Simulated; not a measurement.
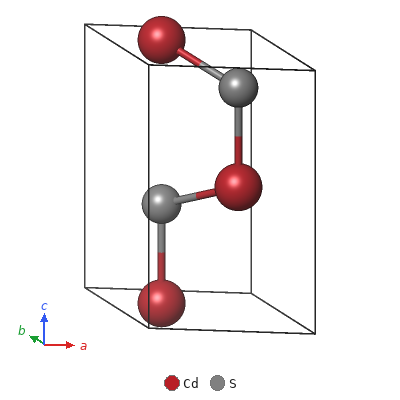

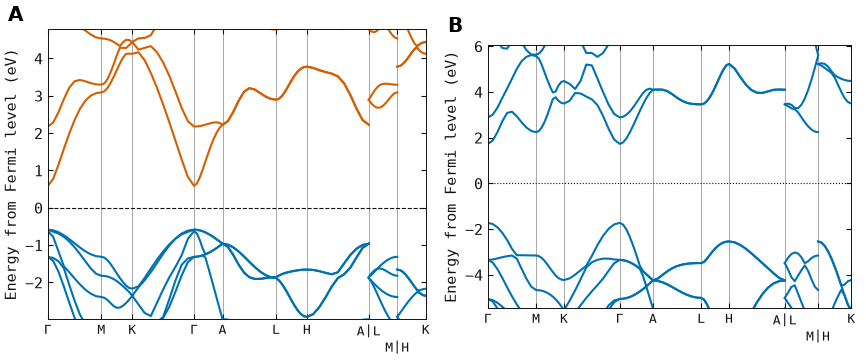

The first picture shows a structure, the second two computed band structures of different materials (energies from the Fermi level, put mid-gap where there is a gap). The structure was calculated with DFT, PBE, plane waves, PAW, no spin polarisation.

### Which plot belongs to the structure shown?

A. The structure is CdS, space group P6_3mc (No. 186), 4 atoms in the cell, and the calculation gives a gap of 1.2 eV. The other plot: B is AlN, space group P6_3/mmc, 4 atoms in the cell, h-MgO (five-fold) type (PBE, gap 3.5 eV).

Cost: of two timed runs behind this (PBE band structure), the shorter needed 3.5 s of wall time and the longer 26 s, on 2 threads of Arm Neoverse N1 (where recorded). Some shared hosts; development build.
